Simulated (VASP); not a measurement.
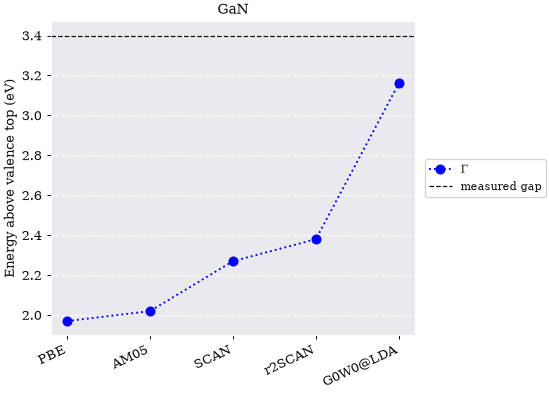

Lowest conduction level at Γ, counted from the valence-band top at Γ, by several methods on one cell of wurtzite GaN, space group P6_3mc (No. 186), 4 atoms in the cell; a = 3.180 Å, c = 5.166 Å (hexagonal axes). All runs are without spin-orbit coupling and carry no moments. The cell is at 7 GPa in PBE. The dashed line is the measured gap, 3.40 eV at 300 K (arXiv:1710.05670).

How far does each method lie from the measured gap?

The misses are −1.43 eV for PBE, −1.38 eV for AM05, −1.13 eV for SCAN, −1.02 eV for r2SCAN and −0.24 eV for G0W0@LDA. G0W0@LDA is closest on these settings. The measured value also holds zero-point and thermal shifts and spin-orbit coupling, which these runs lack.

How do the methods rank at Γ?

From low to high: PBE 1.97, AM05 2.02, SCAN 2.27, r2SCAN 2.38, G0W0@LDA 3.16 eV.

| method | program | Γ (eV) |
| --- | --- | --- |
| PBE | VASP | 1.97 |
| AM05 | VASP | 2.02 |
| SCAN | VASP | 2.27 |
| r2SCAN | VASP | 2.38 |
| G0W0@LDA | VASP | 3.16 |

Settings. PBE: VASP PAW PBE potentials, release 64 (Ga_d, N), 10×10×5 k mesh, 520 eV cutoff, Gaussian smearing of 0.03 eV (VASP 6.6.1). AM05: VASP PAW PBE potentials, release 64 (Ga_d, N), 10×10×5 k mesh, 520 eV cutoff, Fermi-Dirac smearing of 0.05 eV (VASP). SCAN: VASP PAW PBE potentials, release 64 (Ga_d, N), 10×10×5 k mesh, 520 eV cutoff, Fermi-Dirac smearing of 0.05 eV (VASP). r2SCAN: VASP PAW PBE potentials, release 64 (Ga_d, N), 10×10×5 k mesh, 520 eV cutoff, Fermi-Dirac smearing of 0.05 eV (VASP 6.6.1). G0W0@LDA: LDA, VASP PAW LDA potentials, release 64 (Ga_d_GW, N_GW), 5×5×3 k mesh, 450 eV cutoff, Gaussian smearing of 0.01 eV (VASP 6.6.1), G0W0 with cutoff of the response function 120 eV, frequency points 64, empty bands 79 and GW iterations 1.

These are five of the 19 methods that were run on this cell. Runs that lie over 0.07 eV from the median of the programs for their method weren't drawn. LDA, GGA and most meta-GGA functionals understate gaps. AM05, SCAN and r2SCAN: the PAW data sets were made with another functional. G0W0@LDA: the k mesh is coarse, so the values aren't converged. G0W0@LDA: bands, screening cutoff and mesh are small and nothing is extrapolated, so the quasiparticle values aren't converged. The GW values are at finite bands, cutoffs and mesh, short of the basis limit.

Timing: 5 of the runs behind this (VASP; inputs of 4 atoms) took 30 s to 7.8 min of wall time each (median 3 min), on one MPI rank of AMD EPYC 9R45 (Zen 5) or Intel Xeon 6975P-C (Granite Rapids). Of these: PBE single point, 30 s; AM05 band structure, 56 s; r2SCAN band structure, 6.4 min; SCAN band structure, 7.8 min. Launch command: `mpirun -np 1 vasp_std > vasp.out`. Each time covers all that its run computed. The hosts were shared with other jobs.
